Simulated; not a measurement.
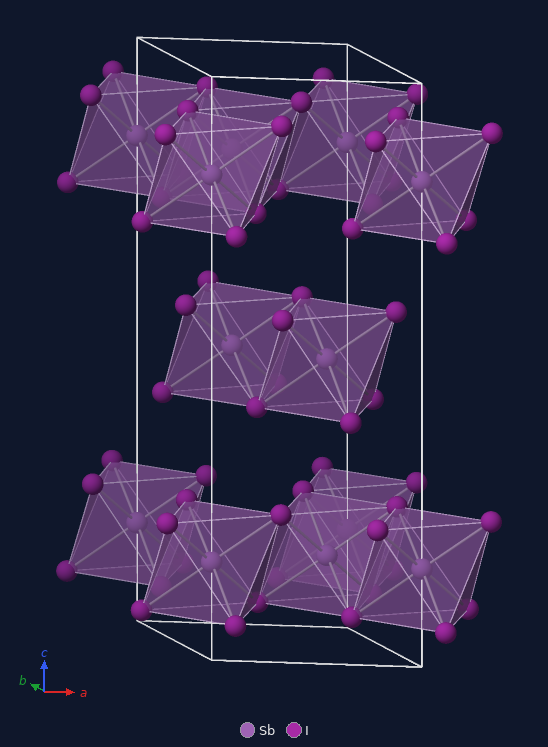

The image is a polyhedral drawing of a crystal, viewed slightly off an axis. The wireframe shows the conventional unit cell. Some atoms of the next cells are drawn as well.

SbI₃, space group R-3 (No. 148), a = 7.42 Å, b = 7.42 Å, c = 20.71 Å, α = 90.00°, β = 90.00°, γ = 120.00°.

Calculation details: DFT, PBE with spin-orbit coupling, plane waves, PAW; plane waves up to 420 eV, k-points about 0.26 Å⁻¹ apart, no moments seeded, so the run stays non-magnetic, spinor wavefunctions.

> What is the band gap, if any?

A semiconductor at this level, with a gap of 1.68 eV, indirect; the smallest direct gap is 1.73 eV.

> Which way would the volume go on relaxing?

The computed pressure is 1.4 GPa (compressed: it would expand).

Its origin is a structure listed in the Materials Project. Earlier steps of the study may have refined or changed the cell and positions. It was run through an electronic-structure code as a DFT input.

Timing: the run behind this (8 atoms in its input) needed 50 s of wall time on one NVIDIA H100 GPU, with 2 threads of AMD EPYC 7R13 (Zen 3). The host was shared with other jobs. The program was a development build.
